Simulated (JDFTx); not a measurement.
**Energy of NaI along an even scaling of the cell**

System: NaI (2 atoms in the cell).
Method: Kohn-Sham DFT of a periodic cell, PBE, PseudoDojo-SR-PBE-0.5-standard, no spin polarisation (JDFTx 1.7.0 (patched build)).

The 7 runs differ only in the geometry, by an even scaling of the cell at fixed fractional positions. The structure derives from an entry of the Crystallography Open Database.

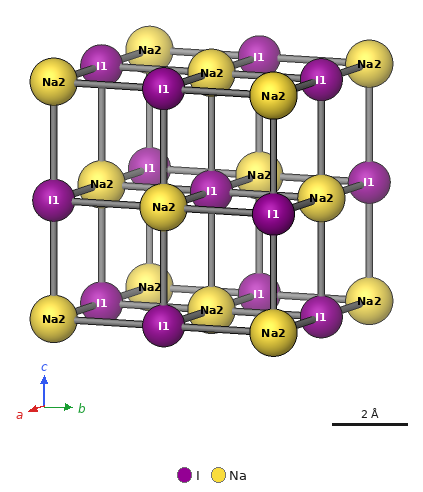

Figure 1. The structure of run 4 (ball-and-stick view of the cell 4 times as large as that of the calculation, set on its symmetry axes, seen slightly off an axis; atoms are numbered from 1 in the order of the input).

### Input of run 4
```
lattice \
    0.0000000000     6.1159096297     6.1159096297 \
    6.1159096297     0.0000000000     6.1159096297 \
    6.1159096297     6.1159096297     0.0000000000
coords-type Lattice
ion I      0.5000000000     0.5000000000     0.5000000000 1
ion Na     0.0000000000     0.0000000000     0.0000000000 1

ion-species pseudo/I.upf
ion-species pseudo/Na.upf
elec-cutoff 44 352
elec-ex-corr gga-PBE
kpoint-folding 7 7 7
elec-smearing Fermi 0.0018374661
elec-n-bands 14
electronic-SCF nIterations 100 energyDiffThreshold 1e-09
electronic-minimize nIterations 30 energyDiffThreshold 1e-7
forces-output-coords Cartesian

dump-name run.$VAR
dump End Ecomponents EigStats BandEigs Kpoints Forces Stress ElecDensity Dtot KEdensity
```

Command:
```bash
jdftx -c 1 -i NaI.in -o NaI.out
```

Lattice vectors (Å) and fractional positions of run 4:
```
   0.000000    3.236400    3.236400
   3.236400    0.000000    3.236400
   3.236400    3.236400    0.000000
I   0.500000  0.500000  0.500000
Na  0.000000  0.000000  0.000000
```

Run 5 differs from it as follows:
```diff
-    0.0000000000     6.1159096297     6.1159096297 \
-    6.1159096297     0.0000000000     6.1159096297 \
-    6.1159096297     6.1159096297     0.0000000000
+    0.0000000000     6.1564135229     6.1564135229 \
+    6.1564135229     0.0000000000     6.1564135229 \
+    6.1564135229     6.1564135229     0.0000000000
```

### Results, with one run withheld

```csv
run,volume per atom (Å³),"free energy per atom, from the lowest run given (meV)",pressure (GPa),gap on the mesh (eV)
1,31.865,13.45,1.64,3.81
2,32.543,7.50,1.18,3.75
3,33.221,3.36,0.77,3.69
4,33.899,0.84,0.41,3.64
5,34.577,?,?,?
6,35.255,0.00,−0.20,3.54
7,35.933,1.38,−0.46,3.49
```

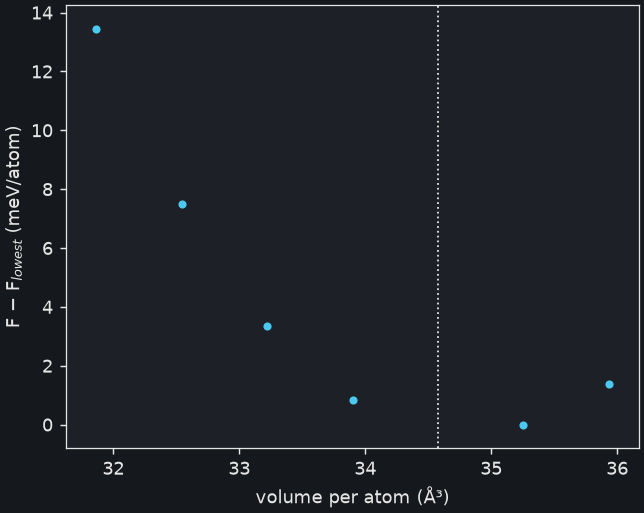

Figure 2. Free energy per atom of the runs given; the dotted line marks run 5.

What should run 5 give?

A cubic polynomial in V^(−2/3) (the Birch–Murnaghan form), fitted to the 6 runs given, misses them by under 0.01 meV per atom. With x = V^(−2/3) − 0.09578 Å⁻², it reads F = 1.3105 + 1652.1 x + 4.297e+05 x² + 1.6403e+06 x³ (meV per atom). At run 5 it gives −0.23 meV per atom, and the run itself gives −0.22. The slope of the fit gives a pressure −dF/dV of 0.09 GPa there, and the run prints 0.09 GPa. The fit has its minimum at 34.789 Å³ per atom, where V d²F/dV² gives 15.1 GPa: the bulk modulus at this level, since symmetry fixes the shape and the positions. The gap on the mesh goes, without turning, from 3.81 eV in run 1 to 3.49 eV in run 7; run 5 has 3.58 eV. These are gaps of this functional on this mesh, which can miss the band edges; they aren't the measured gap.

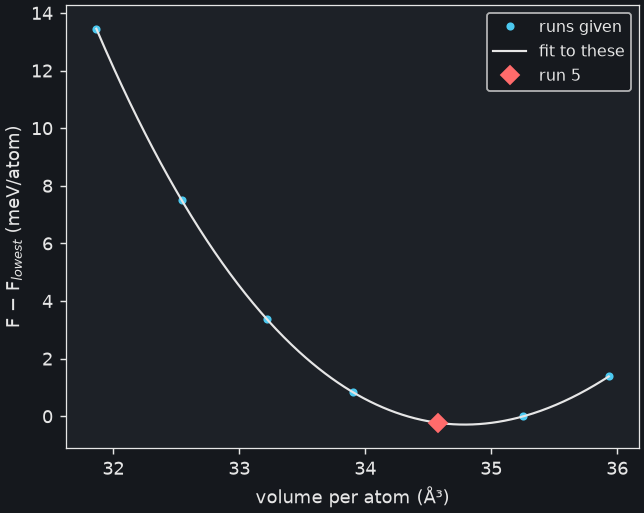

Figure 3. The fit and the withheld run.

### Some lines of the output (run 5)
```
[...]
elec-smearing Fermi 0.00183747
unit cell volume = 466.674
     Etot =      -57.4323264427392246
        F =      -57.4323264427408020
	HOMO-LUMO gap: +0.131734
	Optical gap  : +0.131734 at state 0 ( [ +0.000000 +0.000000 +0.000000 ] spin 0 )
```

Time and hardware: 7 timed runs behind this (PBE equation of state; inputs of 2 atoms) took 81 s to 2 min of wall time each (median 91 s), on one thread of Arm Neoverse V2. The hosts were shared with other jobs, which can slow a run.
